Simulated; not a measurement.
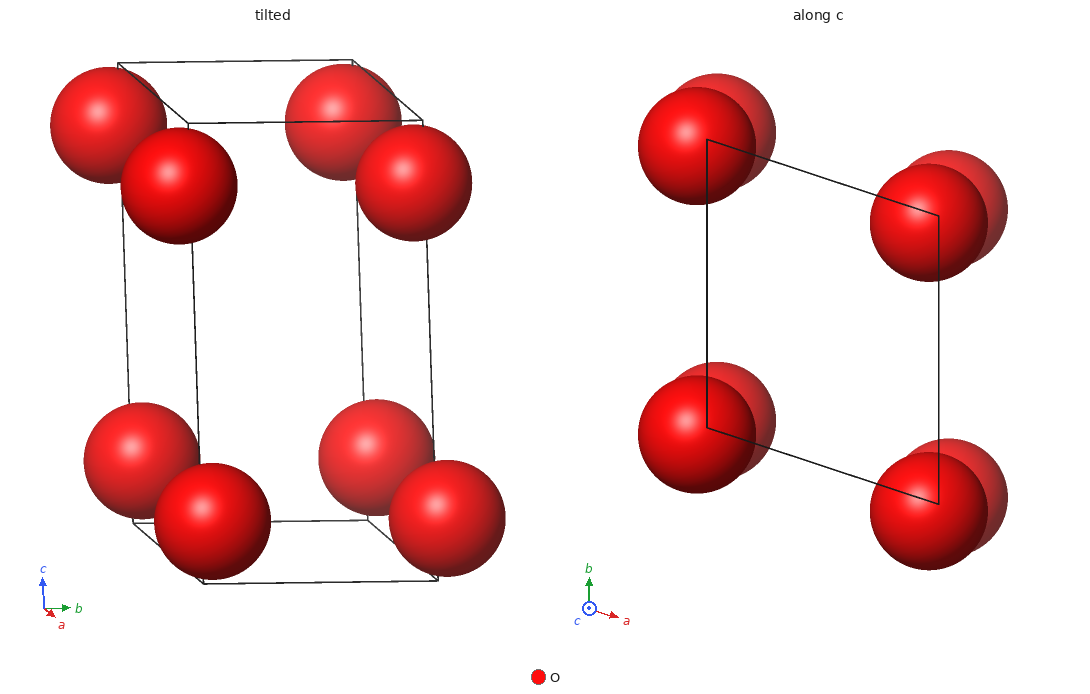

Drawn in the spheres-only manner and seen slightly off an axis and along the c axis. The edges of the conventional unit cell are marked.

How many atoms count towards one cell?

2 (oxygen), counting shared atoms by their share.

Which of the Bravais lattices applies?

Primitive triclinic.

State the space group and its number.

P-1 (No. 2), with O on 2i.

The model was built from a structure as deposited in the Crystallography Open Database. The cell was then strained or its atoms displaced on purpose. The atoms were relaxed in a fixed cell with the program, DFT PBE+D3(BJ), scalar-relativistic, plane waves, PAW.

Cost: the PBE+D3(BJ) relaxation behind this (2 atoms in its input) took 2.2 min on one thread of Arm Neoverse V1, with a peak memory of 0.62 GiB. The host was shared, and the program was a development build.
